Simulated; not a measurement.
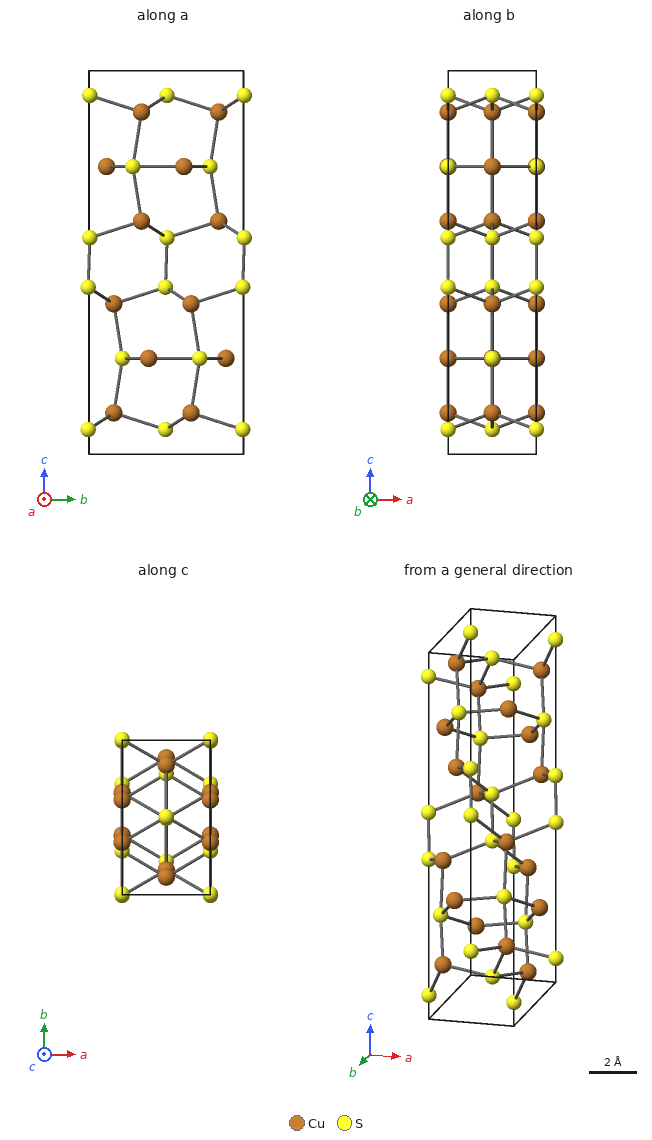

An orthographic ball-and-stick view of the structure, along the a axis, along the b axis, along the c axis and from a general direction. The parallelepiped is the conventional unit cell.

Cell parameters: a = 3.79 Å, b = 6.62 Å, c = 16.44 Å, α = 90.00°, β = 90.00°, γ = 90.00°.

Bond cut-offs: Cu–S up to 2.90 Å, S–S up to 2.44 Å (cut-off distances).

**Which compound is drawn?**

CuS. The cell holds 12 Cu, 12 S, counting shared atoms by their share.

**To which lattice type does it belong?**

Base-centred orthorhombic.

**Is the bonded network molecular, chain-like, layered or three-dimensional?**

The bonds build a three-dimensional framework.

Source of the structure: a measured structure from the Crystallography Open Database. A relaxation with the program, DFT, PBE, plane waves, PAW gave the geometry drawn.

Cost: the PBE relaxation behind this (12 atoms in its input) took 3 min of wall time on 4 threads of Arm Neoverse V1, with a peak memory of 1.4 GiB. The host was shared with other jobs. The program was a development build.
